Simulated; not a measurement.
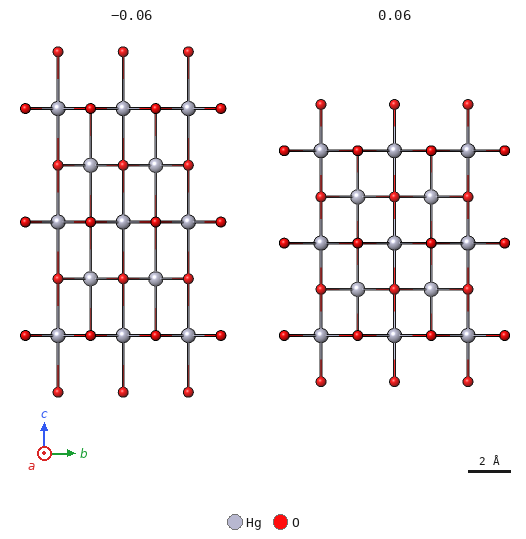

A crystal of HgO (set up in I4/mmm), under biaxial strain in the a–b plane (c relaxed, atoms fixed by symmetry), with energies (extrapolated to zero smearing) counted from the relaxed crystal, which is the row at zero. The picture shows the first and the last member. The picture is a ball-and-stick view of the cell of the calculation, repeated 1 × 2 × 2 with one cell outlined, seen along the a axis.

Computed with an electronic-structure code: DFT PBEsol, scalar-relativistic, plane waves, PAW. Settings: plane-wave cutoff 420 eV; k-point mesh 12 × 12 × 8; occupations gaussian; smearing width 0.1 eV; no spin polarisation; force threshold 0.008 eV/Å.

```json
{"strain": "−0.06", "energy (meV/atom)": "62.98", "a (Å)": "3.177", "c (Å)": "5.533"}
{"strain": "−0.04", "energy (meV/atom)": "?", "a (Å)": "?", "c (Å)": "?"}
{"strain": "−0.02", "energy (meV/atom)": "4.05", "a (Å)": "3.312", "c (Å)": "5.124"}
{"strain": "0.0", "energy (meV/atom)": "0.00", "a (Å)": "3.380", "c (Å)": "4.947"}
{"strain": "0.02", "energy (meV/atom)": "0.07", "a (Å)": "3.447", "c (Å)": "4.755"}
{"strain": "0.04", "energy (meV/atom)": "1.70", "a (Å)": "3.515", "c (Å)": "4.618"}
{"strain": "0.06", "energy (meV/atom)": "5.94", "a (Å)": "3.582", "c (Å)": "4.506"}
```

**Fill in the missing row.**

A parabola through three neighbouring rows (−0.06, −0.02, 0.0) gives, with Lagrange weights, (0.3333)(62.98) + (1.0000)(4.05) + (−0.3333)(0.00) = 25.04 meV/atom. The calculation gives 22.73 meV/atom (a = 3.244 Å, c = 5.312 Å). The estimate is 2.31 meV/atom too high. From the first member to the last: Hg–O 2.767 → 2.253 Å, Hg–O 2.246 → 2.533 Å.

The whole series:

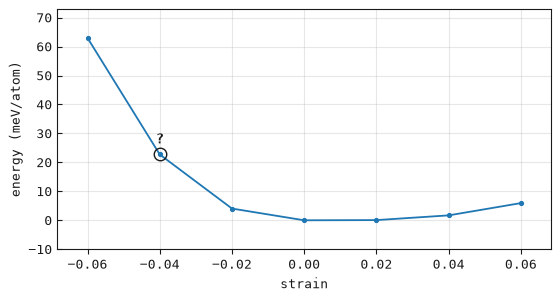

Wall time of the runs with 4 atoms in the input, where recorded: PBEsol single point, 11 s; PBEsol cell relaxation (6 runs), 45 to 66 s each. They ran on one thread (processor not recorded). This isn't a like-for-like benchmark. The program was a development build.
